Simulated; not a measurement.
# HgTe: geometry relaxation

The run: geometry relaxation of HgTe (F-43m, 2 atoms in the cell). Method and program: DFT PBE, scalar-relativistic, plane waves, PAW, no spin polarisation.

The structure derives from an entry of the Crystallography Open Database. Figures and captions count atoms from 1; the log counts them from 0 in places.

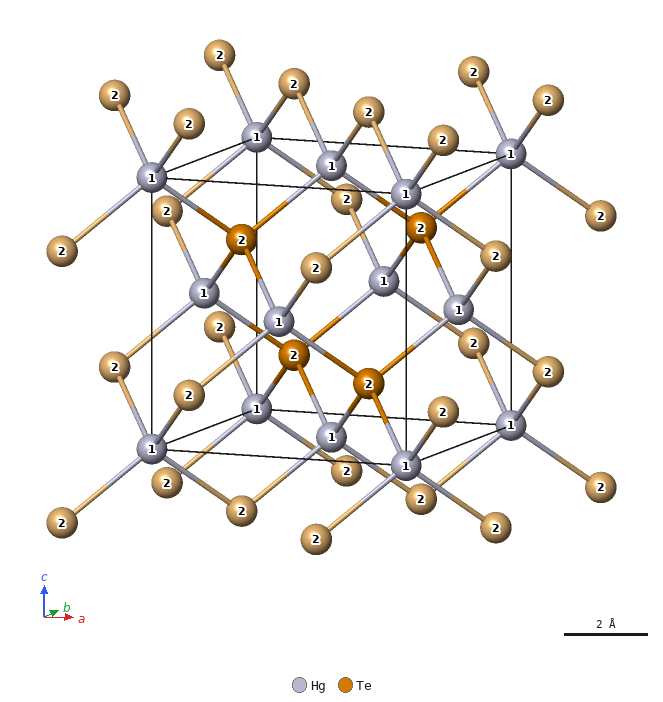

*The input geometry (ball-and-stick view of the cell 4 times as large as that of the calculation, set on its symmetry axes, seen slightly off an axis; neighbours outside the cell are drawn fainter; atoms are numbered from 1 in the order of the input). An atom can appear more than once, as a periodic image.*

Summary:

```tsv
quantity	value
outcome	converged
space group (tolerance 0.01 Å)	F-43m (216)
electrons treated	36
free energy	−20793.7497 eV
Fermi energy	7.474 eV
gap on the k-point mesh	none (metallic)
pressure	−0.03 GPa
final volume	73.61 Å³
largest force (length of the vector) at the end	under 0.001 eV/Å
final cell	a = 4.704 Å, b = 4.704 Å, c = 4.704 Å, α = 60.00°, β = 60.00°, γ = 60.00°
hardware	4 threads of Arm Neoverse V2, 24 GiB of memory available, shared host
wall time	6.3 s (CPU time 24 s)
peak memory	0.48 GiB
```

Notes:

Spin–orbit coupling is left out, which matters for Hg.

Input:
```yaml
crystal:
  lattice:
    - [0.0, 3.3264077944, 3.3264077944]
    - [3.3264077944, 0.0, 3.3264077944]
    - [3.3264077944, 3.3264077944, 0.0]
  atoms:
    - { symbol: Hg, position: [0.0, 0.0, 0.0] }
    - { symbol: Te, position: [0.25, 0.25, 0.25] }
basis:
  ecutwfc: 420
kpoints:
  mp_grid: { grid: [12, 12, 12] }
hamiltonian:
  xc: pbe
scf:
  occupations: { method: gaussian, width: 0.1 }
output:
  forces: true
  stress: true
  eigenvalues: true
  write_density: true
  write_potential: true
  elf: true
  volumetric_format: npy
relax:
  adjacent_minimum: "off"
  f_tol: 0.005
  max_steps: 80
  cell: { stress_tol: 0.05 }
```

Launch command:
```bash
dft run input.yaml --threads 4 --pin off --max-ram 11264MiB --backend cpu --events-out ev --progress --plain --runs-dir out
```

Log:
```
Engine: dft, aarch64-unknown-linux-gnu
Pseudopotentials: kind: paw
Pseudopotential: Hg, paw, valence charge 20, recommended cutoff 420 eV (normal), Hg.paw
Pseudopotential: Te, paw, valence charge 16, recommended cutoff 420 eV (normal), Te.paw
Functional definition: PBE
  parameter kappa = 0.804
  parameter beta = 0.06672455060314922
  exchange = pbe_x(kappa = kappa, mu = beta*pi^2/3)
  correlation = pbe_c(beta = beta)
Crystal: 2 atoms, lattice volume = 73.613 Å³
Basis set: ecut = 420 eV, 1459 PW (Γ), exchange–correlation on 64×64×64 points (8 copies of the dense FFT grid, shifted against one another)
Bands: 22, of which v1, the nominal top of the filled ones, is band 18 counted from 1 (17 counted from 0)
Symmetry: 24 space group operations
Space group: F-43m (ITA 216), of the structure as read, at distance tolerance 4.2e-5 Å
k-points: 72 of 1728 (time reversal used)
Non-local potential: Hg, projectors of the file, l = 0: 3, l = 1: 2, l = 2: 2, l = 3: 1
Non-local potential: Te, projectors of the file, l = 0: 2, l = 1: 2, l = 2: 2, l = 3: 2
PAW form: soft (Blöchl's): semilocal exchange-correlation on the pseudo side does not see the compensation charge
PAW one-centre angular grid: Hg, 590 points (default); XC on 64 Gauss nodes
PAW one-centre angular grid: Te, 590 points (default); XC on 64 Gauss nodes
Initial density: superposition of atomic densities (neutral atoms: chi_scale 0, normalization atom), corrected by the library's trained network
Initial wavefunctions: pseudopotential atomic-orbital guess
Functional: x = pbe(κ = 0.804, μ = 0.2195149727645171), c = pbe(β = 0.06672455060314922)
SCF iter   1: F=—  HF=-20793.749565 eV  |F-HF|=—  |Δ(HF+E_count)|=         —  Δρ=1.21e-3  dr2=2.53e-3  ethr=1.77e-3  ⟨swp⟩=5.9  Hψ=7396  notcnv=0
preconditioner: auto → none  [insulator: Δε(μ)=0.348 eV  Ē_g=10.222 eV  σ=0.100 eV  W_gap=0.84  n_scr=14 (ndim 8)  ℏωp=18.4 eV  f_vac=0.206  D(μ)=0.03/eV (n_scr^D=0)  ε∞_Penn≈4.2]
SCF iter   2: F=—  HF=-20793.749484 eV  |F-HF|=—  |Δ(HF+E_count)|=   8.12e-5  Δρ=5.50e-4  dr2=2.68e-4  ethr=7.02e-6  ⟨swp⟩=2.3  Hψ=2886  notcnv=0
SCF iter   3: F=—  HF=-20793.749589 eV  |F-HF|=—  |Δ(HF+E_count)|=   1.05e-4  Δρ=2.08e-4  dr2=3.00e-5  ethr=7.44e-7  ⟨swp⟩=2.0  Hψ=2161  notcnv=0
SCF iter   4: F=—  HF=-20793.749677 eV  |F-HF|=—  |Δ(HF+E_count)|=   8.85e-5  Δρ=7.83e-5  dr2=4.72e-6  ethr=8.34e-8  ⟨swp⟩=2.0  Hψ=2225  notcnv=0
SCF iter   5: F=—  HF=-20793.749701 eV  |F-HF|=—  |Δ(HF+E_count)|=   2.39e-5  Δρ=1.54e-5  dr2=1.55e-7  ethr=1.31e-8  ⟨swp⟩=2.0  Hψ=2235  notcnv=0
SCF iter   6: F=-20793.749703 eV  HF=-20793.749703 eV  |F-HF|=2.76e-8  |Δ(HF+E_count)|=   1.47e-6  Δρ=2.28e-6  dr2=4.59e-9  ethr=2.78e-10  ⟨swp⟩=12.2  Hψ=12003  notcnv=0
SCF 1 converged in 6 iterations: F = -20793.749703 eV  dr2 = 4.59e-9
  greatest PAW one-centre occupation: 1.000 electrons in one spin orbital (limit 2), on the Hg atom at site 0 (counted from 0), in its partial waves of l = 0
relax step   1: F+E_penalty+E_count = -20793.74970284 eV  Δ(F+E_penalty+E_count) = +0.000e0 eV  max|allowed force component| = 7.864e-17 eV/Å  Δτ_max = 0.0000 Å  P = -0.034 GPa  Ω = 73.613 Å³  (6 SCF iters, dr2 threshold 1.00e-7 eV, accepted)
Initial density: handed on by an earlier stage of this run
Initial wavefunctions: pseudopotential atomic-orbital guess (no wavefunctions were taken with the density)
iter 1 solved again at ethr=8.40e-8 eV; its pass at ethr=3.10e-3 eV (dr2=3.02e-5 eV) is discarded
SCF iter   1: F=—  HF=-20793.749702 eV  |F-HF|=—  |Δ(HF+E_count)|=         —  Δρ=2.34e-6  dr2=4.93e-9  ethr=8.40e-8  ⟨swp⟩=4.0  Hψ=11826  notcnv=0
eigensolver tolerance schedule: the retry pair's looser diagonalisation over-reported the residual by 6133.76 of it (diagonalisation noise at 0.20 of the residual, at the tolerance the schedule requests for it); recorded, not acted on — ethr = c·dr2/N_el stays at c = 1.0e-1
preconditioner: auto → none  [insulator: Δε(μ)=0.354 eV  Ē_g=10.207 eV  σ=0.100 eV  W_gap=0.85  n_scr=14 (ndim 8)  ℏωp=18.4 eV  f_vac=0.205  D(μ)=0.03/eV (n_scr^D=0)  ε∞_Penn≈4.2]
SCF iter   2: F=—  HF=-20793.749703 eV  |F-HF|=—  |Δ(HF+E_count)|=   4.47e-7  Δρ=1.27e-6  dr2=1.39e-9  ethr=1.37e-11  ⟨swp⟩=3.3  Hψ=3524  notcnv=0
SCF iter   3: F=—  HF=-20793.749703 eV  |F-HF|=—  |Δ(HF+E_count)|=   1.07e-8  Δρ=8.22e-7  dr2=6.93e-10  ethr=3.87e-12  ⟨swp⟩=2.2  Hψ=2244  notcnv=0
SCF iter   4: F=-20793.749703 eV  HF=-20793.749703 eV  |F-HF|=5.46e-11  |Δ(HF+E_count)|=  5.64e-10  Δρ=1.22e-7  dr2=1.94e-11  ethr=1.00e-12  ⟨swp⟩=5.4  Hψ=8781  notcnv=0
SCF 2 converged in 4 iterations: F = -20793.749703 eV  dr2 = 1.94e-11
relax step   2: F+E_penalty+E_count = -20793.74970284 eV  Δ(F+E_penalty+E_count) = -5.741e-9 eV  max|allowed force component| = 8.095e-17 eV/Å  Δτ_max = 0.0000 Å  P = -0.033 GPa  Ω = 73.613 Å³  stress off target by 3.35e-2 GPa  SCF on the basis re-selected at this cell (its energy is not comparable with the rows above)  (4 SCF iters)
```

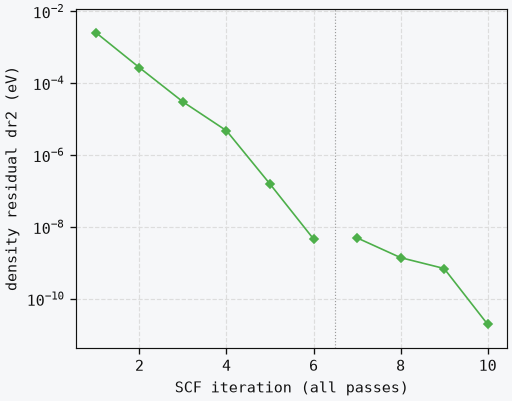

*Convergence of the self-consistent field: density residual dr2 against the SCF iteration. The dotted lines part the SCF passes of the relaxation: geometry steps, rejected trials and re-solves on a re-selected basis.*

The passes take 6 and 4 iterations.

```
basis re-selected at this cell: Δ(F+E_penalty+E_count) = -5.741e-9 eV, ΔP = +0.000 GPa vs the last step (what re-selecting the basis moved, of the pressure what is left beyond the Pulay correction that the steps carried, after the strain that the cell walked since its last selection, with what the two solves' SCF thresholds leave and, on support functions, any second-order correction that the steps lacked; it is no measure of the basis error at this ecutwfc). This SCF's stress stands 3.35e-2 GPa from its target on what of the cell is left free (relax.cell.stress_tol is 5.00e-2 GPa) and its largest allowed force component is 8.10e-17 eV/Å (relax.f_tol is 5.00e-3 eV/Å): within both
SCF converged after 4 iterations
Free energy (F): -20793.749703 eV
Harris-Foulkes:  -20793.749703 eV  (|F-HF|=5.46e-11)
Internal energy: -20793.749538 eV  (E = F + TS)
E sigma→0 (E₀):  -20793.749621 eV
Entropy (-TS):   -0.000165 eV (-0.082 meV/atom)
Fermi energy:    7.473950 eV
--- Per-component energies (eV) ---
  E_band       = -807.423854
  E_kinetic    = 782.740607
  E_local      = -4989.419155  (includes V_loc(G=0)·N_el)
  E_nonlocal   = -237.676357
  E_hartree    = 2411.609209
  E_xc         = -343.852046
  E_vxc        = -365.250788  (∫ρ·V_xc dr)
  E_paw        = -14606.748189  (= ΣΔE_a)
  E_vpaw       = -821.037551  (= ΣTr[D̂ρ^β])
  E_aug_tail   = 0.000731  (compensation charges beyond the density's cutoff)
  E_ewald      = -3810.404338
  E_smearing   = -0.000165  (= −TS)
  E_closure    = 0.000000  (closes the sum)
  Σ components = -20793.749703   (vs F -20793.749703, Δ=0.00e0)
--- Forces (eV/Å), atoms counted from 1 ---
  atom   1  Hg     0.00000000    -0.00000000     0.00000000
  atom   2  Te    -0.00000000     0.00000000    -0.00000000
  max |Σ_I F_I| component: 9.71e-17 eV/Å
--- Stress (GPa, compression-positive) ---
       -0.033461       0.000000      -0.000000
       -0.000000      -0.033461       0.000000
       -0.000000       0.000000      -0.033461
  P = ⅓ Tr σ = -0.0335 GPa (-0.335 kbar)
--- Band table (eV; the first three rows and the last of 72) ---
  k-point 0: bands = ["-107.1571", "-55.6133", "-55.6133", "-55.6133", "-29.0865", "-29.0865", "-29.0865", "-29.0816", "-29.0816", "-4.0043", "0.5183", "0.5183", "0.5183", "0.9498", "0.9498", "6.4858", "7.4021", "7.4021", "7.4021", "11.7911", "11.7911", "11.7911"]
  k-point 1: bands = ["-107.1571", "-55.6133", "-55.6133", "-55.6133", "-29.0866", "-29.0865", "-29.0865", "-29.0816", "-29.0816", "-3.9752", "0.5264", "0.5264", "0.5311", "0.9490", "0.9490", "5.9757", "7.3352", "7.3352", "7.7557", "11.6877", "11.8872", "11.8872"]
  k-point 2: bands = ["-107.1571", "-55.6133", "-55.6133", "-55.6133", "-29.0866", "-29.0865", "-29.0865", "-29.0816", "-29.0816", "-3.8941", "0.5479", "0.5479", "0.5763", "0.9480", "0.9480", "5.1216", "7.1641", "7.1641", "8.1177", "11.7518", "12.1195", "12.1195"]
  k-point 71: bands = ["-107.1571", "-55.6134", "-55.6133", "-55.6133", "-29.0867", "-29.0865", "-29.0862", "-29.0816", "-29.0814", "-3.3720", "0.7095", "0.7360", "0.9088", "0.9290", "1.4348", "2.3883", "5.1706", "5.2139", "10.2976", "12.0977", "12.6598", "13.6915"]
--- Relaxed structure (1 steps of the walk, 1 accepted, 1 SCFs on fresh bases) ---
  F+E_penalty+E_count = -20793.74970284 eV   max|allowed force component| = 8.095e-17 eV/Å   (the final SCF, on the basis selected at the relaxed cell)
  cell:  # Å, volume = 73.6133 Å³
    - [0.0, 3.3264077944, 3.3264077944]
    - [3.3264077944, 0.0, 3.3264077944]
    - [3.3264077944, 3.3264077944, 0.0]
  atoms:
    - { symbol: Hg, position: [0.0, 0.0, 0.0] }
    - { symbol: Te, position: [0.24999999999999997, 0.24999999999999997, 0.24999999999999997] }
```

Trajectory as extended XYZ (Å, eV, eV/Å), 2 frames, from step=1 to step=2:
```
2
Lattice="0.0000 3.3264 3.3264 3.3264 0.0000 3.3264 3.3264 3.3264 0.0000" Properties=species:S:1:pos:R:3:forces:R:3 step=1 energy=-20793.74970 pressure_GPa=-0.03
Hg    0.0000    0.0000    0.0000    0.0000   0.0000   0.0000
Te    1.6632    1.6632    1.6632    0.0000   0.0000   0.0000
2
Lattice="0.0000 3.3264 3.3264 3.3264 0.0000 3.3264 3.3264 3.3264 0.0000" Properties=species:S:1:pos:R:3:forces:R:3 step=2 energy=-20793.74970 pressure_GPa=-0.03
Hg    0.0000    0.0000    0.0000    0.0000   0.0000   0.0000
Te    1.6632    1.6632    1.6632    0.0000   0.0000   0.0000
```

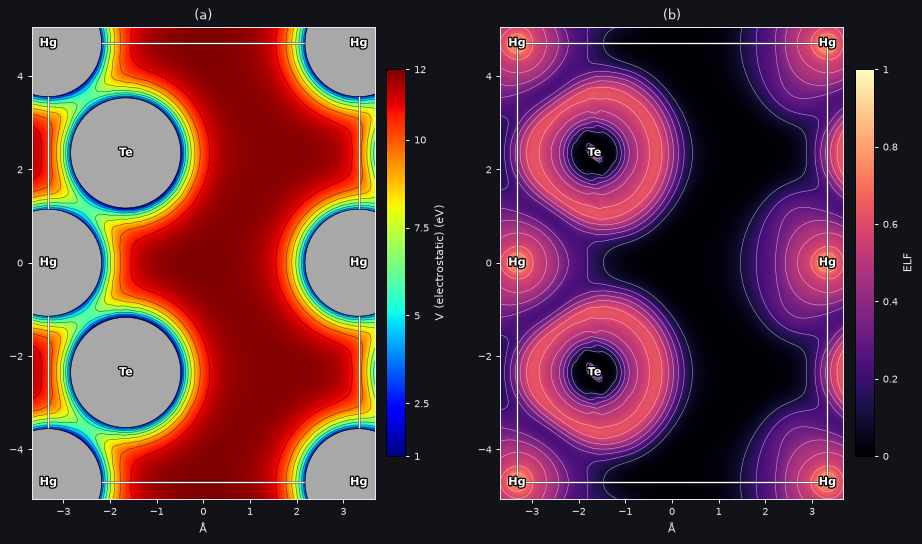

*(a) electrostatic potential energy of an electron; (b) ELF on the (011) plane of the conventional cell. Grey discs, where drawn, cover atomic cores.*

Hg–Te (2.88 Å): the ELF peaks at about 0.60 in the valence shell of Te, 1.2 Å from its nucleus, and drops to about 0.25 between the two atoms. The strong features right at Hg lie inside the PAW spheres (semicore, d or f shells) and say nothing about bonding. Outside the cores the potential energy rises away from the atoms and is highest about 2.9 Å from the nearest atoms; outside the discs it spans about 11 eV, and its zero is arbitrary. In a PAW calculation such maps are meaningful between the atoms, not at the nuclei.

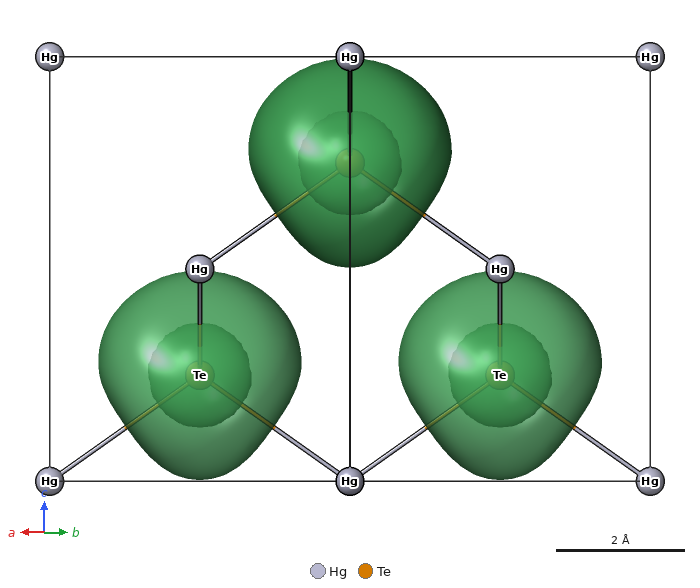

*Isosurface of the electron localisation function at 0.45 (green), seen along [110]. Only the valence region is drawn (cores and ρ < 0.01 e/Å³ removed). Sticks mark near contacts. The outline is the cell set on symmetry axes.*

Along the contacts the grid gives the following. Hg–Te (2.88 Å): the ELF peaks at about 0.60 in the valence shell of Te, 1.2 Å from its nucleus, and drops to about 0.25 between the two atoms.
